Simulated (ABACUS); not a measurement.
## LiMnAs: band-structure run (part 1 of 3)

- system: LiMnAs (P4/nmm, 6 atoms in the cell)
- method: Kohn-Sham DFT of a periodic cell, LDA, GBRV ultrasoft 1.5 LDA, spin-polarised (ABACUS 3.10.1)

The structure derives from an entry of the Crystallography Open Database.

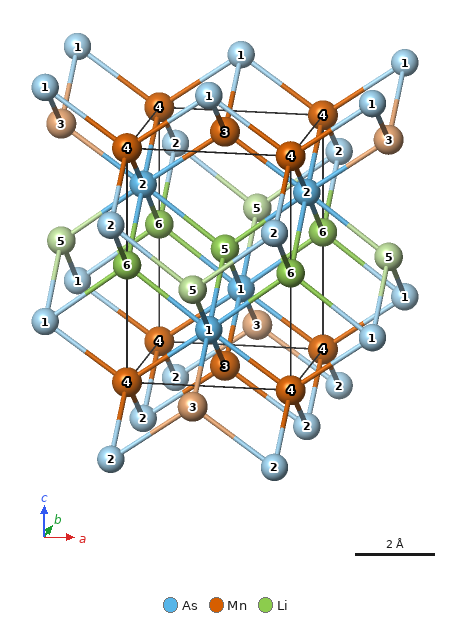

Fig. 1: The structure (ball-and-stick view of the cell of the calculation, seen slightly off an axis; neighbours outside the cell are drawn fainter; atoms are numbered from 1 in the order of the input). An atom can appear more than once, as a periodic image.

## Input file
```
INPUT_PARAMETERS
suffix              LiMnAs
calculation         scf
basis_type          pw
pseudo_dir          ./
symmetry            1
dft_functional      pz
ecutwfc             40
pseudo_rcut         10
nspin               2
nbands              38
ks_solver           dav
smearing_method     fd
smearing_sigma      0.00367493
scf_thr             1e-08
scf_nmax            100
mixing_type         broyden
mixing_beta         0.4
cal_force           1
cal_stress          1
ecutrho             320
out_chg             1
out_pot             2
out_elf             0
kpar                4
```

## File STRU
```
ATOMIC_SPECIES
As 74.9216 as_lda_v1.uspp.F.UPF
Mn 54.9380 mn_lda_v1.5.uspp.F.UPF
Li 6.9400 li_lda_v1.4.uspp.F.UPF

LATTICE_CONSTANT
1.8897261246

LATTICE_VECTORS
4.2630000000 0.0000000000 0.0000000000
0.0000000000 4.2630000000 0.0000000000
0.0000000000 0.0000000000 6.1790000000

ATOMIC_POSITIONS
Cartesian

As
0.0
2
2.1315000000 0.0000000000 1.4953180000 1 1 1 mag 0
0.0000000000 2.1315000000 4.6836820000 1 1 1 mag 0

Mn
0.0
2
2.1315000000 2.1315000000 0.0000000000 1 1 1 mag 4
0.0000000000 0.0000000000 0.0000000000 1 1 1 mag 4

Li
0.0
2
2.1315000000 2.1315000000 3.0895000000 1 1 1 mag 0
0.0000000000 0.0000000000 3.0895000000 1 1 1 mag 0
```

## File KPT
```
K_POINTS
0
Gamma
5 5 4 0 0 0
```

Launched with:
```bash
OMP_NUM_THREADS=1 mpirun -np 4 abacus > log
```

## Output
```
ABACUS v3.10.1

               Atomic-orbital Based Ab-initio Computation at UStc

 ------------------------------------------------------------------------------------

 READING GENERAL INFORMATION
                           global_out_dir = OUT.LiMnAs/
                           global_in_card = INPUT
                               pseudo_dir = ./
                              orbital_dir =
                                    DSIZE = 4
                                    GSIZE = 1

 READING UNITCELL INFORMATION
                                    ntype = 3
                  lattice constant (Bohr) = 1.88973
              lattice constant (Angstrom) = 1

 READING ATOM TYPE 1
                               atom label = As
                      L=0, number of zeta = 1
                      L=1, number of zeta = 1
                      L=2, number of zeta = 1
             number of atom for this type = 2
               magnetization of element 1 = 0

 READING ATOM TYPE 2
                               atom label = Mn
                      L=0, number of zeta = 1
                      L=1, number of zeta = 1
                      L=2, number of zeta = 1
             number of atom for this type = 2
               magnetization of element 2 = 4

 READING ATOM TYPE 3
                               atom label = Li
                      L=0, number of zeta = 1
                      L=1, number of zeta = 1
                      L=2, number of zeta = 1
             number of atom for this type = 2
               magnetization of element 3 = 0

                        TOTAL ATOM NUMBER = 6
CARTESIAN COORDINATES ( UNIT =       1.889726124600 Bohr ).
    atom                   x                   y                   z     mag                  vx                  vy                  vz
tauc_As1            2.1315000000        0.0000000000        1.4953180000  0.0000        0.0000000000        0.0000000000        0.0000000000
tauc_As2            0.0000000000        2.1315000000        4.6836820000  0.0000        0.0000000000        0.0000000000        0.0000000000
tauc_Mn1            2.1315000000        2.1315000000        0.0000000000  4.0000        0.0000000000        0.0000000000        0.0000000000
tauc_Mn2            0.0000000000        0.0000000000        0.0000000000  4.0000        0.0000000000        0.0000000000        0.0000000000
tauc_Li1            2.1315000000        2.1315000000        3.0895000000  0.0000        0.0000000000        0.0000000000        0.0000000000
tauc_Li2            0.0000000000        0.0000000000        3.0895000000  0.0000        0.0000000000        0.0000000000        0.0000000000

                          Volume (Bohr^3) = 757.784
                             Volume (A^3) = 112.292

 Lattice vectors: (Cartesian coordinate: in unit of a_0)
               +4.263                  +0                  +0
                   +0              +4.263                  +0
                   +0                  +0              +6.179
 Reciprocal vectors: (Cartesian coordinate: in unit of 2 pi/a_0)
            +0.234577                  -0                  +0
                   -0           +0.234577                  -0
                   +0                  -0           +0.161838
 The esolver type has been set to : ksdft_pw

                PAO radial cut off (Bohr) = 10

 Read in pseudopotential file is as_lda_v1.uspp.F.UPF
                     pseudopotential type = US
          exchange-correlation functional = PZ
                 nonlocal core correction = 1
                        valence electrons = 5
                                     lmax = 2
                           number of zeta = 2
                     number of projectors = 6
                           L of projector = 0
                           L of projector = 0
                           L of projector = 1
                           L of projector = 1
                           L of projector = 2
                           L of projector = 2
                PAO radial cut off (Bohr) = 10

 Read in pseudopotential file is mn_lda_v1.5.uspp.F.UPF
                     pseudopotential type = US
          exchange-correlation functional = PZ
                 nonlocal core correction = 1
                        valence electrons = 15
                                     lmax = 2
                           number of zeta = 5
                     number of projectors = 6
                           L of projector = 0
                           L of projector = 0
                           L of projector = 1
                           L of projector = 1
                           L of projector = 2
                           L of projector = 2
                PAO radial cut off (Bohr) = 10

 Read in pseudopotential file is li_lda_v1.4.uspp.F.UPF
                     pseudopotential type = US
          exchange-correlation functional = PZ
                 nonlocal core correction = 0
                        valence electrons = 3
                                     lmax = 1
                           number of zeta = 3
                     number of projectors = 5
                           L of projector = 0
                           L of projector = 0
                           L of projector = 0
                           L of projector = 1
                           L of projector = 1
     initial pseudo atomic orbital number = 44
 The readin total magnetization is 8

 SETUP THE ELECTRONS NUMBER
            electron number of element As = 5
      total electron number of element As = 10
            electron number of element Mn = 15
      total electron number of element Mn = 30
            electron number of element Li = 3
      total electron number of element Li = 6
            AUTOSET number of electrons:  = 46
                           occupied bands = 23
                                   NBANDS = 38
                                   NLOCAL = 54

%%%%%%%%%%%%%%%%%%%%%%%%%%%%%%%%%%%%%%%%%%%%%%%%%%%%%%%%%%%%%%%%%%%%%%%%%%%%%%%%%%%%%%%%%%%%%%%%%%%%%%%%%%
 Warning: the number of valence electrons in pseudopotential > 7 for Mn: [Ar] 3d5 4s2
 Warning: the number of valence electrons in pseudopotential > 1 for Li: [He] 2s1
 Pseudopotentials with additional electrons can yield (more) accurate outcomes, but may be less efficient.
 If you're confident that your chosen pseudopotential is appropriate, you can safely ignore this warning.
%%%%%%%%%%%%%%%%%%%%%%%%%%%%%%%%%%%%%%%%%%%%%%%%%%%%%%%%%%%%%%%%%%%%%%%%%%%%%%%%%%%%%%%%%%%%%%%%%%%%%%%%%%

 SETUP THE PLANE WAVE BASIS
 energy cutoff for charge/potential (unit:Ry) = 160
            fft grid for charge/potential = [ 36, 36, 48 ]
                        fft grid division = [ 1, 1, 1 ]
        big fft grid for charge/potential = [ 45, 45, 72 ]
                                     nbxx = 145800
                                     nrxx = 62208

 SETUP PLANE WAVES FOR CHARGE/POTENTIAL
                    number of plane waves = 25931
                         number of sticks = 829

 PARALLEL PW FOR CHARGE/POTENTIAL
     PROC   COLUMNS(POT)             PW
        1            829          25931
 --------------- sum -------------------
        1            829          25931
                            number of |g| = 1695
                                  max |g| = 14.4669
                                  min |g| = 0

 energy cutoff for dense charge/potential (unit:Ry) = 320
      fft grid for dense charge/potential = [ 45, 45, 72 ]
                                     nrxx = 145800

 SETUP PLANE WAVES FOR dense CHARGE/POTENTIAL
                    number of plane waves = 73259
                         number of sticks = 1649

 PARALLEL PW FOR dense CHARGE/POTENTIAL
     PROC   COLUMNS(POT)             PW
        1           1649          73259
 --------------- sum -------------------
        1           1649          73259
                            number of |g| = 4350
                                  max |g| = 28.9382
                                  min |g| = 0

----------- Double Check Mixing Parameters Begin ------------
mixing_type: broyden
mixing_beta: 0.4
mixing_gg0: 1
mixing_gg0_min: 0.1
mixing_beta_mag: 1.6
mixing_gg0_mag: 0
mixing_ndim: 8
----------- Double Check Mixing Parameters End ------------

 LATTICE VECTORS: (CARTESIAN COORDINATE: IN UNIT OF A0)
               +4.263                  +0                  +0
                   +0              +4.263                  +0
                   +0                  +0              +6.179
                       right hand lattice = 1
                                   NORM_A = 4.263
                                   NORM_B = 4.263
                                   NORM_C = 6.179
                           ALPHA (DEGREE) = 90
                           BETA  (DEGREE) = 90
                           GAMMA (DEGREE) = 90

 The lattice vectors have been changed (STRU_SIMPLE.cif)

(for optimal symmetric configuration:)
                             BRAVAIS TYPE = 5
                     BRAVAIS LATTICE NAME = 05. Tetrogonal P (simple)
                                    ibrav = 5
                                    IBRAV = 5
                                  BRAVAIS = SIMPLE TETROGONAL CELL
                       LATTICE CONSTANT A = 4.263
                                C/A RATIO = 1.44945
Original cell was already a primitive cell.
                        ROTATION MATRICES = 16
              PURE POINT GROUP OPERATIONS = 8
                   SPACE GROUP OPERATIONS = 16
                                       C2 = 3
                                       C3 = 0
                                       C4 = 0
                                       C6 = 0
                                       S1 = 2
                                       S3 = 0
                                       S4 = 2
                                       S6 = 0
                              POINT GROUP = D_2d
               POINT GROUP IN SPACE GROUP = D_4h

 SETUP K-POINTS
                                    nspin = 2
                   Input type of k points = Monkhorst-Pack(Gamma)
                                   nkstot = 100
                       right hand lattice = 1
(for reciprocal lattice: )
                             BRAVAIS TYPE = 5
                     BRAVAIS LATTICE NAME = 05. Tetrogonal P (simple)
                                    ibrav = 5
                       right hand lattice = 1
(for k-lattice: )
                             BRAVAIS TYPE = 5
                     BRAVAIS LATTICE NAME = 05. Tetrogonal P (simple)
                                    ibrav = 5
                       right hand lattice = 1
                        ROTATION MATRICES = 16
                               nkstot_ibz = 18
K-POINTS REDUCTION ACCORDING TO SYMMETRY
     IBZ    DIRECT_X    DIRECT_Y    DIRECT_Z  WEIGHT  ibz2bz
       1  0.00000000  0.00000000  0.00000000  0.0100       0
       2  0.20000000  0.00000000  0.00000000  0.0400       1
       3  0.40000000  0.00000000  0.00000000  0.0400       2
       4  0.20000000  0.20000000  0.00000000  0.0400       6
       5  0.40000000  0.20000000  0.00000000  0.0800       7
       6  0.40000000  0.40000000  0.00000000  0.0400      12
       7  0.00000000  0.00000000  0.25000000  0.0200      25
       8  0.20000000  0.00000000  0.25000000  0.0800      26
       9  0.40000000  0.00000000  0.25000000  0.0800      27
      10  0.20000000  0.20000000  0.25000000  0.0800      31
      11  0.40000000  0.20000000  0.25000000  0.1600      32
      12  0.40000000  0.40000000  0.25000000  0.0800      37
      13  0.00000000  0.00000000  0.50000000  0.0100      50
      14  0.20000000  0.00000000  0.50000000  0.0400      51
      15  0.40000000  0.00000000  0.50000000  0.0400      52
      16  0.20000000  0.20000000  0.50000000  0.0400      56
      17  0.40000000  0.20000000  0.50000000  0.0800      57
      18  0.40000000  0.40000000  0.50000000  0.0400      62

                               nkstot now = 18
[... K-POINTS DIRECT COORDINATES: 18 rows ...]

           k-point number in this process = 5
       minimum distributed K point number = 4
[... stars of the k points ...]
                             nks(nspin=2) = 10
                          nkstot(nspin=2) = 36

[... K-POINTS CARTESIAN COORDINATES: 10 rows ...]

[... K-POINTS DIRECT COORDINATES: 10 rows ...]

 SETUP PLANE WAVES FOR WAVE FUNCTIONS
     energy cutoff for wavefunc (unit:Ry) = 40
              fft grid for wave functions = [ 36, 36, 48 ]
                    number of plane waves = 3801
                         number of sticks = 233

 PARALLEL PW FOR WAVE FUNCTIONS
     PROC   COLUMNS(POT)             PW
        1            233           3801
 --------------- sum -------------------
        1            233           3801

 SETUP NONLOCAL PSEUDOPOTENTIALS IN PLANE WAVE BASIS
 As non-local projectors:
 projector 1 L=0
 projector 2 L=0
 projector 3 L=1
 projector 4 L=1
 projector 5 L=2
 projector 6 L=2
 Mn non-local projectors:
 projector 1 L=0
 projector 2 L=0
 projector 3 L=1
 projector 4 L=1
 projector 5 L=2
 projector 6 L=2
 Li non-local projectors:
 projector 1 L=0
 projector 2 L=0
 projector 3 L=0
 projector 4 L=1
 projector 5 L=1
      TOTAL NUMBER OF NONLOCAL PROJECTORS = 90

 Init Non-Local PseudoPotential table :
 Init Non-Local-Pseudopotential done.

                                     npwx = 3267

 Make real space PAO into reciprocal space.
       max mesh points in Pseudopotential = 697
     dq(describe PAO in reciprocal space) = 0.01
                                    max q = 763

 number of pseudo atomic orbitals for As is 2
WARNING: norm of atomic wavefunction # 2 of atomic type As is 0.999965, renormalized

 number of pseudo atomic orbitals for Mn is 5
WARNING: norm of atomic wavefunction # 3 of atomic type Mn is 0.999978, renormalized
WARNING: norm of atomic wavefunction # 5 of atomic type Mn is 0.998973, renormalized

 number of pseudo atomic orbitals for Li is 3
WARNING: norm of atomic wavefunction # 2 of atomic type Li is 0.999315, renormalized
WARNING: norm of atomic wavefunction # 3 of atomic type Li is 0.995764, renormalized
```

The LDA band structure behind this (6 atoms in its input) needed 6.4 min (wall time) on 4 MPI ranks of Intel Xeon at 2.5 GHz (Skylake/Cascade Lake). The host was shared with other jobs.
